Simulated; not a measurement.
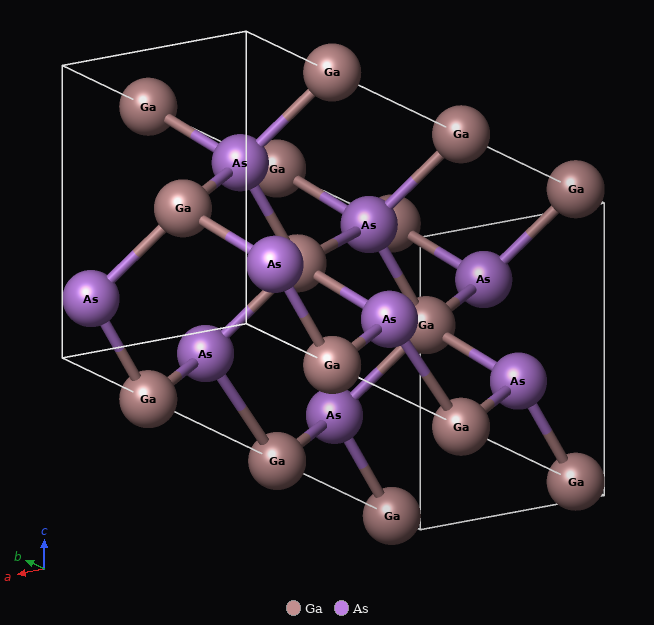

A ball-and-stick rendering, viewed from a general direction. One conventional unit cell is framed, with atoms on its boundary repeated.

GaAs, space group Pmn2_1 (No. 31), a = 4.01 Å, b = 12.52 Å, c = 5.67 Å, α = 90.00°, β = 90.00°, γ = 90.00°.

Computational set-up: DFT r2SCAN, scalar-relativistic, plane waves, PAW, E_cut = 500 eV, k-points about 0.22 Å⁻¹ apart, Gaussian smearing of 0.05 eV, no spin polarisation.

How large a gap does the method give, if there is one?

Answer. A semiconductor at this level, with a gap of 0.62 eV on the k-mesh (the true edges may lie between mesh points, so the gap can be somewhat smaller).

State the hydrostatic pressure.

Answer. The computed pressure is -1.5 GPa (stretched: it would shrink).

The initial geometry was a structure as deposited in the Crystallography Open Database. The crystal was then opened or pressed together across a cut. It was run through an electronic-structure code as a DFT input.

At this level of theory the run's own cell isn't at rest (forces up to 1.4 eV/Å), so its distances can differ from those at equilibrium, the more so the softer the solid.

The r2SCAN single point behind this (12 atoms in its input) took 81 s of wall time on 2 threads of AMD EPYC 7R43 (Zen 3), with a peak memory of 1.4 GiB. Command: `dft run input.yaml --threads 2 --pin off --max-ram 5120MiB --backend cpu --events-out ev --progress --plain --runs-dir out`. The host was shared, and the program was a development build.
